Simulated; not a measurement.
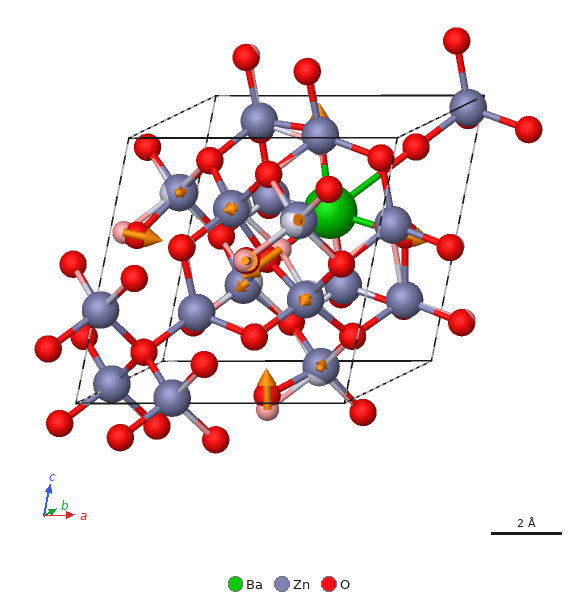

A relaxation of a defect cell of composition BaZn17O18. The starting structure is drawn faded, the final one solid; orange arrows show the displacements, magnified 3 times.

A ball-and-stick model of the cell of the calculation (origin shifted), seen from a free direction.

These are results of DFT PBE, scalar-relativistic, plane waves, PAW, not measurements. (plane-wave cutoff 420 eV; k-point mesh 2 × 2 × 2; occupations gaussian; smearing width 0.02 eV; mesh shifted by (0.5, 0.5, 0.5); no spin polarisation; atoms relaxed in a fixed cell; force threshold 0.03 eV/Å; at most 40 steps)

Question: Which element moves most?

Answer: Oxygen: up to 0.50 Å, against 0.14 Å for zinc.

Question: Describe the change and its energy.

Answer: After 6 geometry steps the energy has fallen by 6.091 eV per cell of the calculation. Largest force component: 8.5 eV/Å at the start, 0.0069 eV/Å at the end. The atom that moves furthest is an O atom (0.50 Å along [−1 −1 −1]). Largest moves by element: O 0.50 Å, Zn 0.14 Å, Ba 0.06 Å. The lattice vectors keep their values. Some distances before and after: Ba–O 2.007 → 2.449 Å, Ba–O 1.999 → 2.417 Å, Ba–Zn 3.254 → 3.425 Å, Ba–Zn 3.254 → 3.346 Å. Among the angles between lasting bonds that change: Ba–O–Zn 110.3° → 98.2°, O–Zn–O 108.7° → 97.0°, Ba–O–Zn 108.7° → 98.0°.

Limits of the set-up: the periodic images lie only 7.8 Å apart, so the values are limited by the cell's size.

The PBE relaxation behind this (36 atoms in its input) took 46 s (wall time) on 8 threads of Arm Neoverse V1, with a peak memory of 1.2 GiB. The command was `dft run input.yaml --threads 8 --pin off --max-ram 16384MiB --backend cpu --events-out ev --progress --plain --runs-dir out`. The host was shared with other jobs. The program was a development build.
